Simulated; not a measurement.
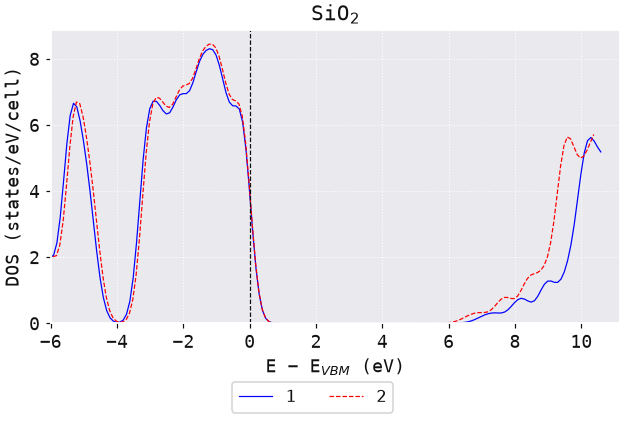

Total densities of states of SiO2, space group P3_221, 9 atoms in the cell (a = 4.917 Å, c = 5.432 Å (hexagonal axes)), by two methods on the same cell. The DOS curves are built from the levels of the k mesh with Gaussians 0.55 eV wide, which also blur the band edges; ripples of that width can come from the mesh. Each is counted from its own valence-band top.

**Which curve is which? The methods: RPBE, r2SCAN.**

1 is r2SCAN; 2 is RPBE. r2SCAN gives a gap of 6.60 eV and RPBE gives a gap of 6.17 eV.

Settings. r2SCAN: built-in PAW, no spin polarisation, no spin-orbit coupling, 6×6×5 k mesh, 500 eV cutoff, Fermi-Dirac smearing of 0.05 eV. RPBE: built-in PAW, no spin polarisation, no spin-orbit coupling, 6×6×5 k mesh, 420 eV cutoff, Fermi-Dirac smearing of 0.05 eV.

Gaps are the smallest over all k points computed. The cell is at 9 GPa in RPBE and 0 GPa in r2SCAN. The PAW data sets were made with another functional. LDA, GGA and most meta-GGA functionals understate gaps.

Wall time of the runs with 9 atoms in the input: RPBE band structure, 12 s on 4 threads of Arm Neoverse V2; r2SCAN band structure, 52 s on 4 threads of Arm Neoverse N1. Each time covers all that its run computed. The hosts were shared with other jobs. The program was a development build.
